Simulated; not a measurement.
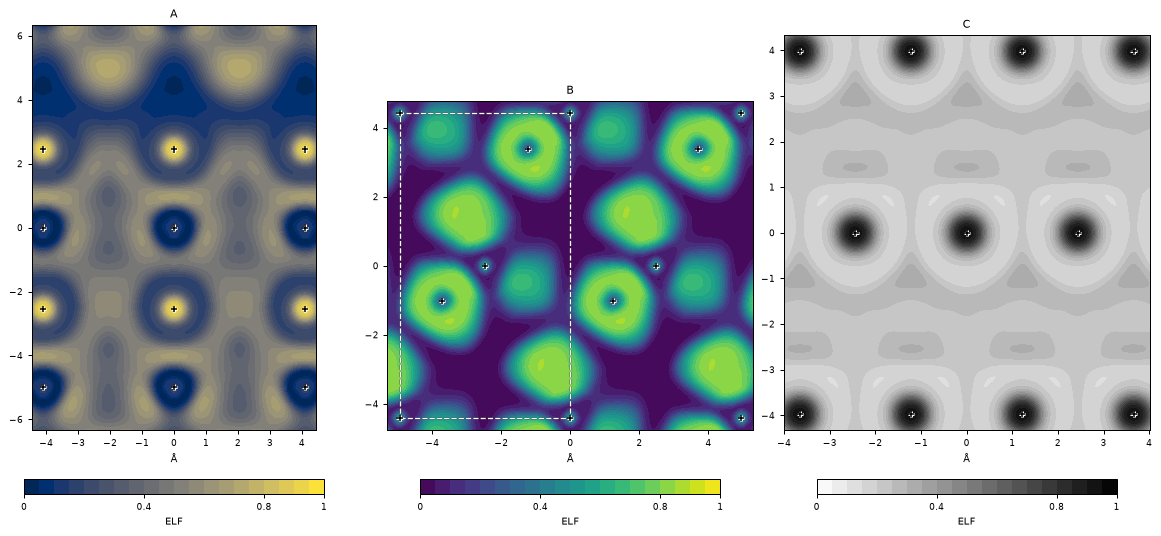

The ELF of 3 systems, each on a plane through atoms (crosses mark nuclei in the plane).

All numbers below come from DFT r2SCAN, scalar-relativistic, plane waves, PAW.

System 1: Al₃Cu₂, the (100) plane of the conventional cell. Space group P3m1; a cell that goes back to a database of computed crystals (as listed there, or changed since), not necessarily the ambient phase; not relaxed (largest force 1.0 eV/Å); computed pressure about −3 GPa in this cell; computed without spin polarisation.

System 2: SiO₂, the (011) plane of the conventional cell. Space group I-42d.

```
Si O
1.0
     4.94649    0.00000    0.00000
     0.00000    4.94649    0.00000
     0.00000    0.00000    7.31271
Si O
4 8
Direct
  0.00000 0.00000 0.00000
  0.50000 0.50000 0.50000
  0.00000 0.50000 0.25000
  0.50000 0.00000 0.75000
  0.25000 0.59817 0.37500
  0.75000 0.09817 0.87500
  0.09817 0.25000 0.12500
  0.59817 0.75000 0.62500
  0.75000 0.40183 0.37500
  0.25000 0.90183 0.87500
  0.40183 0.25000 0.62500
  0.90183 0.75000 0.12500
```

System 3: Cu, the (001) plane of the conventional cell. Space group Cmcm; a cell that goes back to a database of computed crystals (as listed there, or changed since), not necessarily the ambient phase; computed without spin polarisation.

**Which map belongs to which system?**

Panel A is system 1, Al₃Cu₂: the plane holds Al and Cu. Al–Cu (2.44 Å): the ELF peaks at about 0.65 between the atoms. Panel B is system 2, SiO₂: the plane holds Si and O. Si–O (1.61 Å): the ELF peaks at about 0.85 between the atoms: a polar covalent bond. Panel C is system 3, Cu: the plane holds Cu. Cu–Cu (2.44 Å): the ELF is about 0.20 at the midpoint; no shared electron pair shows on this line.

Wall times: r2SCAN single point (2 runs, 6 to 10 atoms), 40 s to 4.4 min each on 1 to 2 threads; r2SCAN cell relaxation (2 atoms), 9.8 min on one thread. They ran on Intel Xeon at 2.5 GHz (Skylake/Cascade Lake). Launch command of the longest: `dft run input.yaml --threads 1 --pin off --max-ram 2560MiB --backend cpu --events-out ev --progress --plain --runs-dir out`. The times give a sense of scale, and aren't a controlled comparison. The hosts were shared, and the program was a development build.
